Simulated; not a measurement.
**Al2O3: 7 runs along one coordinate**

System: Al2O3 (P1, 5 atoms in the cell).
Method: DFT LDA, scalar-relativistic, plane waves, PAW, no spin polarisation.

The 7 runs differ only in the geometry, by a strain of the cell at fixed fractional positions. Against run 4, the strain is εxx = −0.5 η, εyy = −0.5 η and εzz = η. The structure derives from a Materials Project entry.

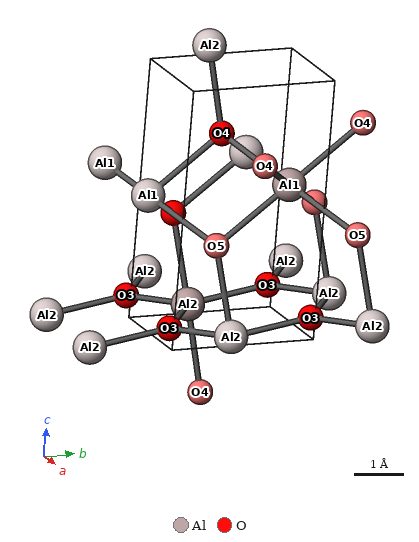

Figure 1. The structure of run 4 (ball-and-stick view of the cell of the calculation, set on other vectors, seen slightly off an axis; neighbours outside the cell are drawn fainter; atoms are numbered from 1 in the order of the input).

### Input of run 4
```yaml
crystal:
  lattice:
    - [1.4941662792, 0.8626573035, 5.717701094]
    - [-1.4941662792, 0.8626573035, 5.717701094]
    - [0.0, -1.725314607, 5.717701094]
  atoms:
    - { symbol: Al, position: [0.8070175507, 0.7877091241, 0.8263259773] }
    - { symbol: Al, position: [0.3066577902, 0.3240650431, 0.2892505373] }
    - { symbol: O, position: [0.9718568122, 0.9881961165, 0.9555175079] }
    - { symbol: O, position: [0.4178961341, 0.4124487393, 0.4233435289] }
    - { symbol: O, position: [0.1935706928, 0.1858850208, 0.2012563648] }
basis:
  ecutwfc: 520.0
kpoints:
  mp_grid: { grid: [9, 9, 9] }
hamiltonian:
  xc: lda
scf:
  occupations: { method: gaussian, width: 0.05 }
output:
  forces: true
  stress: true
  eigenvalues: true
```

Command:
```bash
dft run input.yaml --threads 1 --pin off --max-ram 2048MiB --backend cpu --events-out ev --progress --plain --runs-dir out
```

Lattice vectors (Å) and fractional positions of run 4:
```
   1.494166    0.862657    5.717701
  -1.494166    0.862657    5.717701
   0.000000   -1.725315    5.717701
Al  0.807018  0.787709  0.826326
Al  0.306658  0.324065  0.289251
O   0.971857  0.988196  0.955518
O   0.417896  0.412449  0.423344
O   0.193571  0.185885  0.201256
```

Run 2 differs from it as follows:
```diff
-    - [1.4941662792, 0.8626573035, 5.717701094]
-    - [-1.4941662792, 0.8626573035, 5.717701094]
-    - [0.0, -1.725314607, 5.717701094]
+    - [1.5290550618, 0.8828003515, 5.4506844529]
+    - [-1.5290550618, 0.8828003515, 5.4506844529]
+    - [0.0, -1.7656007031, 5.4506844529]
```

### Results, with one run withheld

| run | strain parameter η (%) | free energy per atom, from the lowest run given (meV) | pressure (GPa) | gap on the mesh (eV) |
| --- | --- | --- | --- | --- |
| 1 | −7.0000 | 74.46 | 0.80 | 3.93 |
| 2 | −4.6700 | ? | ? | ? |
| 3 | −2.3300 | 8.37 | −0.44 | 4.21 |
| 4 | 0.0000 | 0.00 | 0.12 | 4.35 |
| 5 | 2.3300 | 8.08 | 1.41 | 4.47 |
| 6 | 4.6700 | 33.22 | 3.43 | 4.58 |
| 7 | 7.0000 | 75.93 | 6.14 | 4.67 |

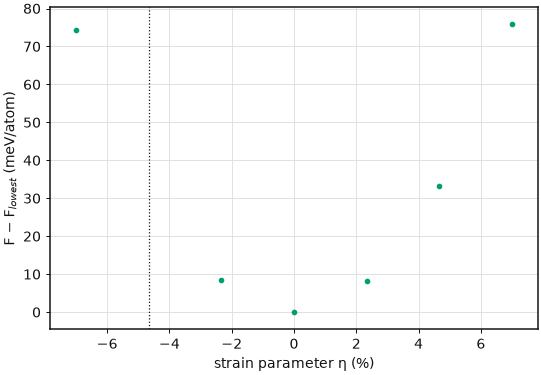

Figure 2. Free energy per atom of the runs given; the dotted line marks run 2.

Fit the runs given and predict run 2.

A cubic polynomial in the coordinate, fitted to the 6 runs given, misses them by at most 0.10 meV per atom. With x = η − 0.7783, it reads F = 0.7503 + 2.2849 x + 1.5463 x² + 0.0044329 x³ (meV per atom). At run 2 it gives 33.48 meV per atom, and the run itself gives 33.17. The fit has its minimum at η = 0.0371 %. The gap on the mesh goes, without turning, from 3.93 eV in run 1 to 4.67 eV in run 7; run 2 has 4.06 eV. These are gaps of this functional on this mesh, which can miss the band edges; they aren't the measured gap.

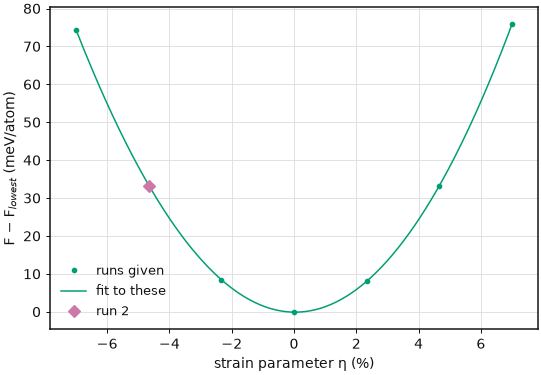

Figure 3. The fit and the withheld run.

### Output, shortened to warnings, some set-up lines, iterations and results (run 2)
```
Basis set: ecut = 520 eV, 1203 PW (Γ), FFT grids on a1−a3, a2−a3, a3
Symmetry: 1 space group operations
k-points: 365 of 729 (time reversal used)
Initial density: superposition of atomic densities (neutral atoms: chi_scale 0, normalization atom), corrected by the library's trained network
[...]
SCF iter   1: F=—  HF=-2699.216984 eV  |F-HF|=—  |Δ(HF+E_count)|=         —  Δρ=1.54e-2  dr2=9.31e-2  ethr=1.77e-3  ⟨swp⟩=5.9  Hψ=35586  notcnv=0
SCF iter   2: F=—  HF=-2699.190093 eV  |F-HF|=—  |Δ(HF+E_count)|=   2.69e-2  Δρ=3.37e-3  dr2=2.98e-3  ethr=3.88e-4  ⟨swp⟩=3.0  Hψ=13985  notcnv=0  defer=365
SCF iter   3: F=—  HF=-2699.189068 eV  |F-HF|=—  |Δ(HF+E_count)|=   1.03e-3  Δρ=1.20e-3  dr2=2.76e-4  ethr=1.24e-5  ⟨swp⟩=2.0  Hψ=8962  notcnv=0
SCF iter   4: F=—  HF=-2699.188958 eV  |F-HF|=—  |Δ(HF+E_count)|=   1.10e-4  Δρ=8.93e-5  dr2=2.89e-6  ethr=1.15e-6  ⟨swp⟩=2.0  Hψ=9224  notcnv=0
SCF iter   5: F=—  HF=-2699.188956 eV  |F-HF|=—  |Δ(HF+E_count)|=   1.20e-6  Δρ=2.05e-5  dr2=7.77e-8  ethr=1.21e-8  ⟨swp⟩=2.0  Hψ=9156  notcnv=0
SCF iter   6: F=-2699.188956 eV  HF=-2699.188956 eV  |F-HF|=3.07e-9  |Δ(HF+E_count)|=   8.98e-9  Δρ=4.56e-6  dr2=4.99e-9  ethr=3.24e-10  ⟨swp⟩=2.1  Hψ=21094  notcnv=0
SCF 1 converged in 6 iterations: F = -2699.188956 eV  dr2 = 4.99e-9
SCF converged after 6 iterations
Free energy (F): -2699.188956 eV
Harris-Foulkes:  -2699.188956 eV  (|F-HF|=3.07e-9)
Internal energy: -2699.188956 eV  (E = F + TS)
E sigma→0 (E₀):  -2699.188956 eV
Fermi energy:    9.880506 eV
--- Per-component energies (eV) ---
  E_band       = 19.807466
  E_kinetic    = 587.340318
  E_local      = -1027.394409  (includes V_loc(G=0)·N_el)
  E_nonlocal   = 170.558543
  E_hartree    = 377.885958
  E_xc         = -301.466250
  E_vxc        = -345.240046  (∫ρ·V_xc dr)
  E_paw        = -1330.531231  (= ΣΔE_a)
  E_vpaw       = -121.231007  (= ΣTr[D̂ρ^β])
  E_aug_tail   = 0.002386  (compensation charges beyond the density's cutoff)
  E_ewald      = -1175.986468
  E_core_change = 0.402198  (= ΣΔE_core)
  E_smearing   = -0.000000  (= −TS)
  E_closure    = 0.000000  (closes the sum)
  Σ components = -2699.188956   (vs F -2699.188956, Δ=0.00e0)
--- Forces (eV/Å), atoms counted from 1 ---
  atom   1  Al    -0.13952687     0.24867953     0.30713787
  atom   2  Al     0.12612015    -0.21345092    -0.21835214
  atom   3  O      0.09972709    -0.21472394    -0.04925170
  atom   4  O     -0.04747606     0.06934791     0.49706984
  atom   5  O     -0.03884584     0.11014675    -0.53660408
  max |Σ_I F_I| component: 1.52e-6 eV/Å
--- Stress (GPa, compression-positive) ---
      -10.003479       0.831738       0.366635
        0.831738      -7.150418      -0.363250
        0.366635      -0.363249      16.453425
  P = ⅓ Tr σ = -0.2335 GPa (-2.335 kbar)
```

Run times: 7 timed runs behind this (LDA single point; inputs of 5 atoms) needed 14 to 15 s of wall time each (median 14 s), on one thread of Intel Xeon 6975P-C (Granite Rapids). The hosts were shared, so the times are rough. The program was a development build.
